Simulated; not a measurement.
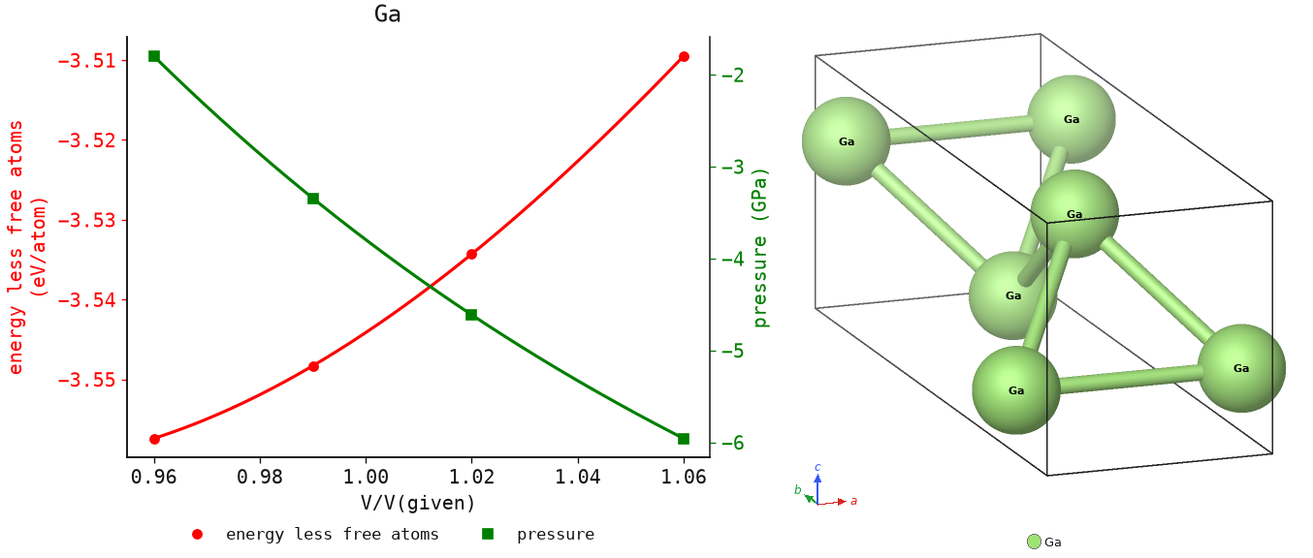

Computed with an electronic-structure code: periodic Kohn-Sham DFT of a crystal at fixed atoms, scaled to the stated factor times the given cell; pressure positive in compression, energy less spherical unpolarised free atoms. Level: LDA.

- method: all-electron LAPW
- relativity: scalar
- k mesh: 12×12×10
- occupations: Fermi–Dirac
- smearing width: 0.08 eV
- basis error target: 1 (meV/atom)
- nucleus: Gaussian

Cell as given: a = 4.316 Å, b = 4.316 Å, c = 3.170 Å, α = 90.00°, β = 90.00°, γ = 140.74°; 2 atoms.

Figure. Energy less free atoms and pressure against V/V(given) for Ga, space group Cmcm (No. 63). The conventional cell is drawn beside the plot.

V(given) is 18.68 Å³/atom.

The energy less free atoms rises from −3.5574 eV/atom at V/V(given) 0.96 to −3.5095 eV/atom at 1.06. The pressure falls from −1.799 GPa at V/V(given) 0.96 to −5.958 GPa at 1.06.

Limits of the calculation: the volumes run don't bracket the minimum of the energy, so any equilibrium value is extrapolated; the atomic fractions, and in a volume scan the shape, are frozen while scaling, which makes layered, chain and framework solids too stiff.

Input of one of the runs behind the figure:
```
crystal:
  lattice:
    - [1.4596029289, -4.0919213144, 0.0]
    - [1.4596029289, 4.0919213144, 0.0]
    - [0.0, 0.0, 3.1909939893]
  atoms:
    - { symbol: Ga, position: [0.867, 0.133, 0.25] }
    - { symbol: Ga, position: [0.133, 0.867, 0.75] }
kpoints:
  mp_grid: { grid: [12, 12, 10] }
  band_path:
    path:
      - [0.0, 0.0, 0.0]
      - [-0.5, 0.5, 0.0]
      - [-0.2818093587, 0.7181906413, 0.0]
      - [0.2818093587, 0.2818093587, 0.0]
      - [0.0, 0.0, 0.0]
      - [0.0, 0.0, 0.5]
      - [0.2818093587, 0.2818093587, 0.5]
      - [-0.2818093587, 0.7181906413, 0.5]
      - [-0.5, 0.5, 0.5]
    npoints: 5
scf:
  occupations: { method: fermi_dirac, width: 0.08 }
hamiltonian:
  xc: lda
  pseudopotentials: { kind: all_electron, lapw: { basis_error: 0.001 } }
output:
  forces: true
  stress: true
  eigenvalues: true
```

Launched with:
```bash
dft run input.yaml --threads 1 --pin off --max-ram 3072MiB --backend cpu --events-out ev --progress --plain --runs-dir out
```

Cost: 4 timed runs behind this (inputs of 2 atoms) took 42 to 45 s of wall time each, on one thread of Arm Neoverse V2. The hosts were shared, and the program was a development build.
